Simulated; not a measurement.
System: Ru, space group P6_3/mmc (No. 194).

Structure:
```yaml
crystal:
  lattice:
    - [2.70250, 0.00000, 0.00000]
    - [-1.35120, 2.34040, 0.00000]
    - [0.00000, 0.00000, 4.26580]
  atoms:
    - { symbol: Ru, position: [0.33333, 0.66667, 0.25000] }
    - { symbol: Ru, position: [0.66667, 0.33333, 0.75000] }
```

How it was computed, with an electronic-structure code: elements put in turn on all sites of one element of the given relaxed cell, each crystal relaxed again keeping its symmetry; energy over elements is per atom, over the elements' standard states; plane waves with PAW datasets, Γ-centred k mesh; energies extrapolated to zero smearing. Level: r2SCAN, no spin polarisation.

| setting | value |
| --- | --- |
| wave cutoff | 500 eV |

Predict the formation energies of the crystals made by putting other elements on the sites of Ru. The cases: Ir; Pb; Ge; Sn; Rh; Si.

The lowest is Pb, at 0.0147 eV/atom; the next, Rh, is 0.0317 eV/atom higher. In rising order: Pb (0.0147), Rh (0.0464), Ir (0.0915), Sn (0.2422), Ge (0.5804), Si (0.6906), in eV/atom. The volume per atom, in Å³, is 14.3 for Ir, 31.0 for Pb, 18.7 for Ge, 27.0 for Sn, 13.8 for Rh and 13.7 for Si.

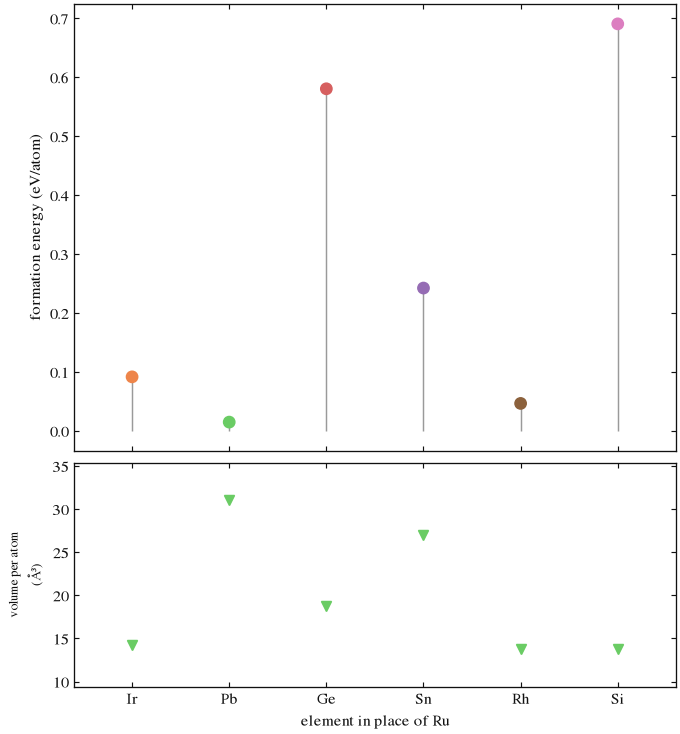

Run times: 7 timed runs behind this (r2SCAN cell relaxation; inputs of 2 atoms) took 33 to 67 s of wall time each (median 53 s), on one thread of Arm Neoverse V2. Launch command: `dft run input.yaml --threads 1 --pin off --max-ram 2560MiB --backend cpu --events-out ev --progress --plain --runs-dir out`. The hosts were shared, and the program was a development build.
